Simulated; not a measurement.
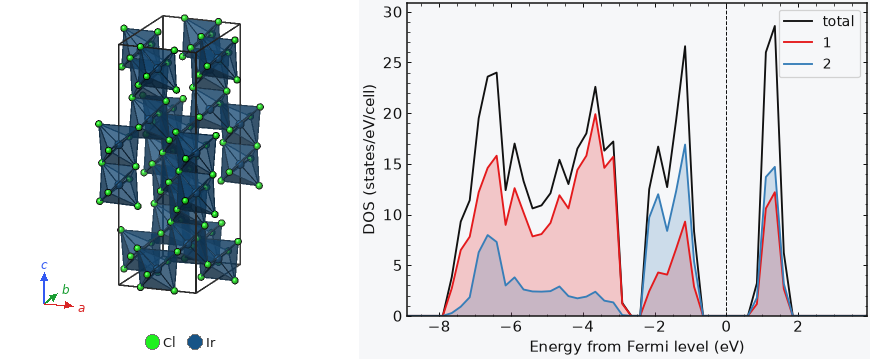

Density of states, beside the structure. Energies are counted from the Fermi level. The partial curves are projected on Löwdin-orthogonalised atomic shells.

The material is IrCl3, space group Fddd, 16 atoms in the cell.

Computed with an electronic-structure code: DFT with PBE, PAW plane waves, no spin polarisation, 5×5×5 k mesh, 420 eV cutoff.

Assign each number in the legend. The candidates: Cl 3p, Ir 5d.

1 is Cl 3p; 2 is Ir 5d.

Metal or insulator, going by the density of states?

There is a gap; over the k points computed it is 1.81 eV.

The atoms aren't at rest in this cell (largest force 0.8 eV/Å), so the relaxed material can differ. Spin-orbit coupling is left out, which matters for Ir.

Timing: the run behind this (16 atoms in its input) took 2.5 min of wall time on one thread (processor not recorded). The program was a development build.
